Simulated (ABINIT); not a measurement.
**Geometry relaxation, with input and output: AlN (part 1 of 2)**

System: AlN (2 atoms in the cell).
Method: Kohn-Sham DFT of a periodic cell, PBE, JTH PAW PBE v2.0, no spin polarisation (ABINIT 10.8.3).

The structure derives from a Materials Project entry.

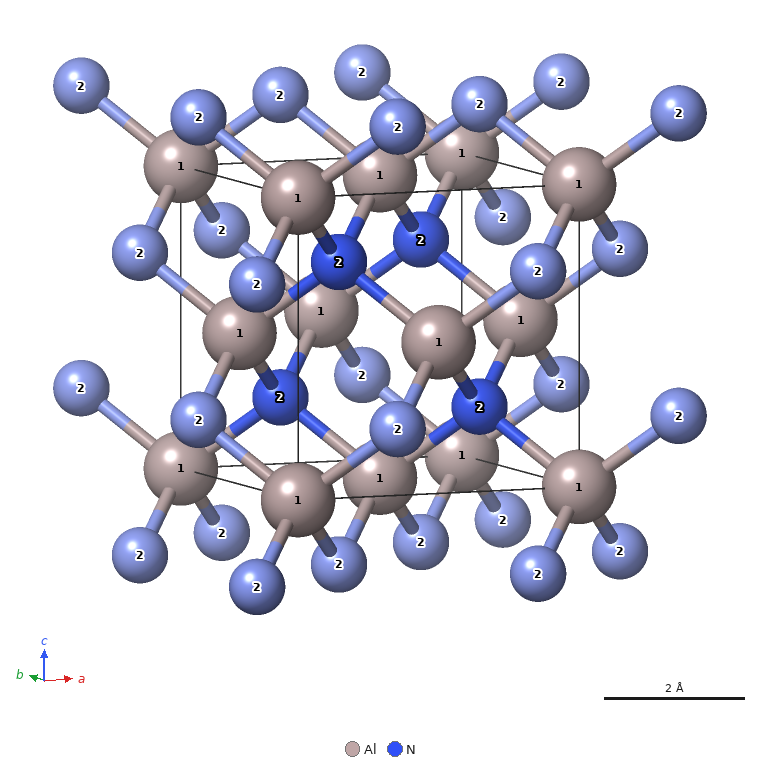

Fig. 1: The input geometry (ball-and-stick view of the cell 4 times as large as that of the calculation, set on its symmetry axes, seen slightly off an axis; neighbours outside the cell are drawn fainter; atoms are numbered from 1 in the order of the input). An atom can appear more than once, as a periodic image.

Key numbers

| quantity | value |
| --- | --- |
| outcome | converged |
| space group (tolerance 0.01 Å) | F-43m (216) |
| electrons treated | 8 |
| free energy | −332.9011 eV |
| Fermi energy | 8.463 eV |
| gap on the k-point mesh | 3.30 eV |
| pressure | 5.00 GPa |
| final volume | 20.88 Å³ |
| largest force (length of the vector) at the end | under 0.001 eV/Å |
| final cell | a = 3.091 Å, b = 3.091 Å, c = 3.091 Å, α = 60.00°, β = 60.00°, γ = 60.00° |
| hardware | 1 thread of Intel Xeon (Granite Rapids), 32 GiB of memory available, shared host |

The cell is under a pressure of 5.0 GPa at this level, so it is not at its volume of zero pressure.

The input
```
# Pseudopotentials
pp_dirpath "./"
pseudos "Al.GGA_PBE-JTH.xml, N.GGA_PBE-JTH.xml"

# Structure
acell 3*1.0
rprim
     0.0000000000     4.1271496856     4.1271496856
     4.1271496856     0.0000000000     4.1271496856
     4.1271496856     4.1271496856     0.0000000000
ntypat 2
znucl 13 7
natom 2
typat 1 2
xred
     0.0000000000     0.0000000000     0.0000000000
     0.2500000000     0.2500000000     0.2500000000
chkprim 0
chksymtnons 0
tolsym 1.0e-6

# Plane-wave basis
ecut 707.496042 eV
pawecutdg 48.0
pawxcdev 0

# k points
kptopt 1
ngkpt 10 10 10
nshiftk 1
shiftk 0.0 0.0 0.0

# Exchange and correlation
ixc 11

# Bands and occupations
nband 8
occopt 3
tsmear 0.05 eV

# SCF cycle
nstep 100
tolvrs 1.0e-9

# Output
iomode 3
prtwf 0
prtden 0
prteig 0
prtebands 0
enunit 1

# Relaxation
ionmov 22
ntime 60
tolmxf 5.0e-5
optcell 2
dilatmx 1.08
ecutsm 0.5
strtarget 3*-1.699465e-04 3*0.0
```

Run as:
```bash
abinit run.abi > log 2>&1
```

Output
```
.Version 10.8.3 of ABINIT
 Symmetries : space group F-4 3 m (#216); Bravais cF (face-center cubic)
================================================================================
 Values of the parameters that define the memory need of the present run
     intxc =       0    ionmov =      22      iscf =      17    lmnmax =       8
     lnmax =       4     mgfft =      30  mpssoang =       2    mqgrid =    3001
     natom =       2  nloc_mem =       2    nspden =       1   nspinor =       1
    nsppol =       1      nsym =      24    n1xccc =       1    ntypat =       2
    occopt =       3   xclevel =       2
       mpw =        1130          nfft =       27000          nkpt =          47
 PAW method is used; the additional fine FFT grid is defined by:
   mgfftf=        40    nfftf =     64000
================================================================================
================================================================================

--------------------------------------------------------------------------------
------------- Echo of variables that govern the present computation ------------
--------------------------------------------------------------------------------
 -outvars: echo values of preprocessed input variables --------
            acell      1.0000000000E+00  1.0000000000E+00  1.0000000000E+00 Bohr
              amu      2.69815390E+01  1.40067400E+01
          chkprim           0
      chksymtnons           0
          dilatmx      1.08000000E+00
             ecut      2.60000000E+01 Hartree
           ecutsm      5.00000000E-01 Hartree
           enunit           1
           ionmov          22
              ixc          11
         kptrlatt       10    0    0      0   10    0      0    0   10
          kptrlen      5.83667106E+01
            natom           2
            nband           8
            ngfft          30      30      30
          ngfftdg          40      40      40
             nkpt          47
            nstep         100
             nsym          24
            ntime          60
           ntypat           2
           occopt           3
          optcell           2
        pawecutdg      4.80000000E+01 Hartree
         pawxcdev           0
           prtden           0
        prtebands           0
           prteig           0
            prtwf           0
            rprim      0.0000000000E+00  4.1271496856E+00  4.1271496856E+00
                       4.1271496856E+00  0.0000000000E+00  4.1271496856E+00
                       4.1271496856E+00  4.1271496856E+00  0.0000000000E+00
          spgroup         216
        strtarget     -1.69946500E-04 -1.69946500E-04 -1.69946500E-04
                       0.00000000E+00  0.00000000E+00  0.00000000E+00
           tolsym      1.00000000E-06
           tolvrs      1.00000000E-09
           tsmear      1.83746611E-03 Hartree
            typat      1  2
           useylm           1
           xangst      0.0000000000E+00  0.0000000000E+00  0.0000000000E+00
                       1.0919967791E+00  1.0919967791E+00  1.0919967791E+00
            xcart      0.0000000000E+00  0.0000000000E+00  0.0000000000E+00
                       2.0635748428E+00  2.0635748428E+00  2.0635748428E+00
             xred      0.0000000000E+00  0.0000000000E+00  0.0000000000E+00
                       2.5000000000E-01  2.5000000000E-01  2.5000000000E-01
            znucl       13.00000    7.00000

================================================================================

 chkinp: Checking input parameters for consistency.

================================================================================
== DATASET  1 ==================================================================

--- !DatasetInfo
iteration_state: {dtset: 1, }
dimensions: {natom: 2, nkpt: 47, mband: 8, nsppol: 1, nspinor: 1, nspden: 1, mpw: 1130, }
cutoff_energies: {ecut:  26.0, pawecutdg:  48.0, }
electrons: {nelect:   8.00000000E+00, charge:   0.00000000E+00, occopt:   3.00000000E+00, tsmear:   1.83746611E-03, }
meta: {optdriver: 0, ionmov: 22, optcell: 2, iscf: 17, paral_kgb: 0, }
...

 Exchange-correlation functional for the present dataset will be:
  GGA: Perdew-Burke-Ernzerhof functional - ixc=11
  J.P.Perdew, K.Burke, M.Ernzerhof, PRL 77, 3865 (1996)

 Real(R)+Recip(G) space primitive vectors, cartesian coordinates (Bohr,Bohr^-1):
 R(1)=  0.0000000  4.1271497  4.1271497  G(1)= -0.1211490  0.1211490  0.1211490
 R(2)=  4.1271497  0.0000000  4.1271497  G(2)=  0.1211490 -0.1211490  0.1211490
 R(3)=  4.1271497  4.1271497  0.0000000  G(3)=  0.1211490  0.1211490 -0.1211490
 Unit cell volume ucvol=  1.4059849E+02 bohr^3
 Angles (23,13,12)=  6.00000000E+01  6.00000000E+01  6.00000000E+01 degrees

 Coarse grid specifications (used for wave-functions):

 getcut: wavevector=  0.0000  0.0000  0.0000  ngfft=  30  30  30
         ecut(hartree)=     30.326   => boxcut(ratio)=   2.07569

 Fine grid specifications (used for densities):

 getcut: wavevector=  0.0000  0.0000  0.0000  ngfft=  40  40  40
         ecut(hartree)=     55.987   => boxcut(ratio)=   2.03463

--- Pseudopotential description ------------------------------------------------
- pspini: atom type   1  psp file is ./Al.GGA_PBE-JTH.xml
 Pseudopotential format is: paw10
 basis_size (lnmax)=  4 (lmn_size=  8), orbitals=   0   0   1   1
 Spheres core radius: rc_sph= 1.90363307
 Shapefunction is SIN type: shapef(r)=[sin(pi*r/rshp)/(pi*r/rshp)]**2
 Radius for shape functions =  1.60786206
 Compensation charge density is not taken into account in XC energy/potential

- pspini: atom type   2  psp file is ./N.GGA_PBE-JTH.xml
 Pseudopotential format is: paw10
 basis_size (lnmax)=  4 (lmn_size=  8), orbitals=   0   0   1   1
 Spheres core radius: rc_sph= 1.20497474
 Shapefunction is SIN type: shapef(r)=[sin(pi*r/rshp)/(pi*r/rshp)]**2
 Radius for shape functions =  1.00243812
 Compensation charge density is not taken into account in XC energy/potential

  -4.47066277E+00                                ecore*ucvol(ha*bohr**3)
--------------------------------------------------------------------------------

================================================================================

=== [ionmov=22] Limited-memory Broyden-Fletcher-Goldfarb-Shanno method
================================================================================

--- Iteration: ( 1/60) Internal Cycle: (1/1)
--------------------------------------------------------------------------------

---SELF-CONSISTENT-FIELD CONVERGENCE--------------------------------------------

--- !BeginCycle
iteration_state: {dtset: 1, itime: 1, icycle: 1, }
solver: {iscf: 17, nstep: 100, nline: 4, wfoptalg: 10, }
tolerances: {tolvrs: 1.00E-09, }
...

     iter   Etot(hartree)      deltaE(h)  residm     nres2
 ETOT  1  -12.295987127318    -1.230E+01 1.281E-01 4.208E+01
 ETOT  2  -12.241552371389     5.443E-02 4.628E-03 9.930E+00
 ETOT  3  -12.233688918784     7.863E-03 7.889E-04 9.213E-01
 ETOT  4  -12.233851143082    -1.622E-04 1.666E-03 3.501E-02
 ETOT  5  -12.233832447116     1.870E-05 4.215E-05 1.988E-03
 ETOT  6  -12.233838417792    -5.971E-06 1.553E-04 4.121E-04
 ETOT  7  -12.233838200141     2.177E-07 1.315E-05 1.258E-05
 ETOT  8  -12.233838184217     1.592E-08 6.976E-05 7.754E-07
 ETOT  9  -12.233838184448    -2.309E-10 5.623E-06 6.309E-09
 ETOT 10  -12.233838184458    -1.041E-11 2.856E-05 1.361E-08
 ETOT 11  -12.233838184447     1.086E-11 2.355E-06 2.844E-10

 At SCF step   11       nres2   =  2.84E-10 < tolvrs=  1.00E-09 =>converged.

 Cartesian components of stress tensor (hartree/bohr^3)
  sigma(1 1)= -1.85157602E-04  sigma(3 2)=  0.00000000E+00
  sigma(2 2)= -1.85157602E-04  sigma(3 1)=  0.00000000E+00
  sigma(3 3)= -1.85157602E-04  sigma(2 1)=  0.00000000E+00

--- !ResultsGS
iteration_state: {dtset: 1, itime: 1, icycle: 1, }
comment   : Summary of ground state results
lattice_vectors:
- [  0.0000000,   4.1271497,   4.1271497, ]
- [  4.1271497,   0.0000000,   4.1271497, ]
- [  4.1271497,   4.1271497,   0.0000000, ]
lattice_lengths: [   5.83667,    5.83667,    5.83667, ]
lattice_angles: [ 60.000,  60.000,  60.000, ] # degrees, (23, 13, 12)
lattice_volume:   1.4059849E+02
convergence: {deltae:  1.086E-11, res2:  2.844E-10, residm:  2.355E-06, diffor: null, }
etotal    :  -1.22338382E+01
entropy   :   0.00000000E+00
fermie    :   3.12101358E-01
cartesian_stress_tensor: # hartree/bohr^3
- [ -1.85157602E-04,   0.00000000E+00,   0.00000000E+00, ]
- [  0.00000000E+00,  -1.85157602E-04,   0.00000000E+00, ]
- [  0.00000000E+00,   0.00000000E+00,  -1.85157602E-04, ]
pressure_GPa:   5.4475E+00
xred      :
- [  0.0000E+00,   0.0000E+00,   0.0000E+00, Al]
- [  2.5000E-01,   2.5000E-01,   2.5000E-01,  N]
cartesian_forces: # hartree/bohr
- [  1.58008569E-29,   7.64557591E-30,  -3.10920087E-29, ]
- [ -1.58008569E-29,  -7.64557591E-30,   3.10920087E-29, ]
force_length_stats: {min:   3.57048304E-29, max:   3.57048304E-29, mean:   3.57048304E-29, }
...

 Integrated electronic density in atomic spheres:
 ------------------------------------------------
 Atom  Sphere_radius  Integrated_density
    1        1.90363          0.89994852
    2        1.20497          2.64076893

---OUTPUT-----------------------------------------------------------------------

 Cartesian coordinates (xcart) [bohr]
  0.00000000000000E+00  0.00000000000000E+00  0.00000000000000E+00
  2.06357484280000E+00  2.06357484280000E+00  2.06357484280000E+00
 Reduced coordinates (xred)
  0.00000000000000E+00  0.00000000000000E+00  0.00000000000000E+00
  2.50000000000000E-01  2.50000000000000E-01  2.50000000000000E-01
 Cartesian forces (fcart) [Ha/bohr]; max,rms= 3.10920E-29 2.06142E-29 (free atoms)
  1.58008568784899E-29  7.64557590894674E-30 -3.10920086963834E-29
 -1.58008568784899E-29 -7.64557590894674E-30  3.10920086963834E-29
 Gradient of E wrt nuclear positions in reduced coordinates (gred)
  9.67669377071108E-29  6.31088724176810E-29 -9.67669377071108E-29
 -9.67669377071108E-29 -6.31088724176809E-29  9.67669377071108E-29
 Scale of Primitive Cell (acell) [bohr]
  1.00000000000000E+00  1.00000000000000E+00  1.00000000000000E+00
 Real space primitive translations (rprimd) [bohr]
  0.00000000000000E+00  4.12714968560000E+00  4.12714968560000E+00
  4.12714968560000E+00  0.00000000000000E+00  4.12714968560000E+00
  4.12714968560000E+00  4.12714968560000E+00  0.00000000000000E+00
 Unitary Cell Volume (ucvol) [Bohr^3]=  1.40598490107510E+02
 Angles (23,13,12)= [degrees]
  6.00000000000000E+01  6.00000000000000E+01  6.00000000000000E+01
 Lengths [Bohr]
  5.83667105931938E+00  5.83667105931938E+00  5.83667105931938E+00
 Stress tensor in cartesian coordinates (strten) [Ha/bohr^3]
 -1.85157601983358E-04  0.00000000000000E+00  0.00000000000000E+00
  0.00000000000000E+00 -1.85157601983358E-04  0.00000000000000E+00
  0.00000000000000E+00  0.00000000000000E+00 -1.85157601983358E-04
 Total energy (etotal) [Ha]= -1.22338381844473E+01

--- Iteration: ( 2/60) Internal Cycle: (1/1)
--------------------------------------------------------------------------------

---SELF-CONSISTENT-FIELD CONVERGENCE--------------------------------------------
```
